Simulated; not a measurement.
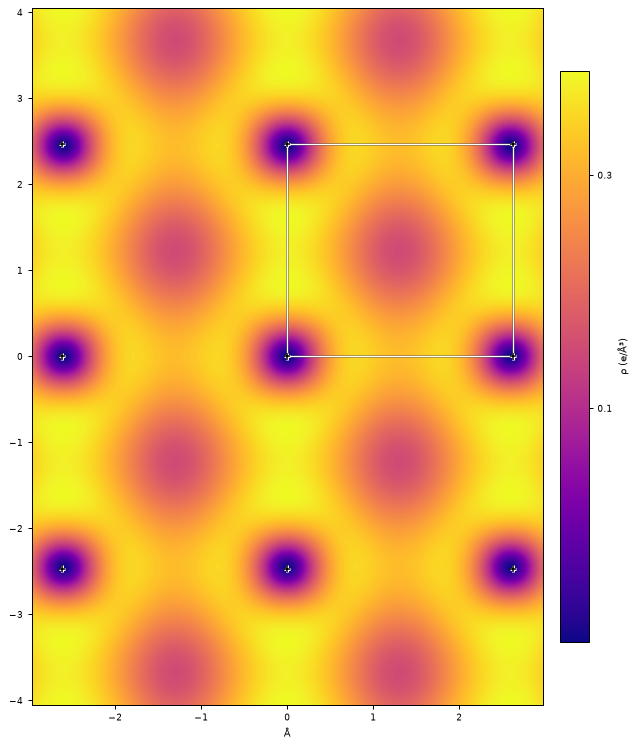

The valence charge density (pseudo) on a plane through atoms (crosses mark nuclei in the plane).

Theory: Kohn-Sham DFT of a periodic cell, PBE0, built-in PAW.

Candidates:
A. HfO2, a = 3.56 Å, b = 3.56 Å, c = 5.17 Å, α = 90.00°, β = 90.00°, γ = 90.00°. Space group P4₂/nmc; a cell that goes back to a database of computed crystals (as listed there, or changed since), not necessarily the ambient phase; computed pressure about 4 GPa in this cell.
B. GaP, a = 3.84 Å, b = 3.84 Å, c = 6.33 Å, α = 90.00°, β = 90.00°, γ = 120.00°. Space group P6₃mc; a cell that goes back to a database of computed crystals (as listed there, or changed since), not necessarily the ambient phase.
C. Si, a = 2.62 Å, b = 2.62 Å, c = 2.47 Å, α = 90.00°, β = 90.00°, γ = 120.00°. Space group P6/mmm; a cell that goes back to a database of computed crystals (as listed there, or changed since), not necessarily the ambient phase.

### Which system is this?

Candidate C: Si on the (010) plane of the conventional cell, which holds Si. Si–Si (2.47 Å): ρ is about 0.46 e/Å³ halfway.

Wall times: PBE0 single point, 33 s; PBE0 band structure (2 runs, 4 to 6 atoms), 2.2 to 2.3 min each. They ran on one NVIDIA H100 GPU, with 2 threads of AMD EPYC 7R13 (Zen 3). The times give a sense of scale, and aren't a controlled comparison. The hosts were shared, so the times are rough. The program was a development build.
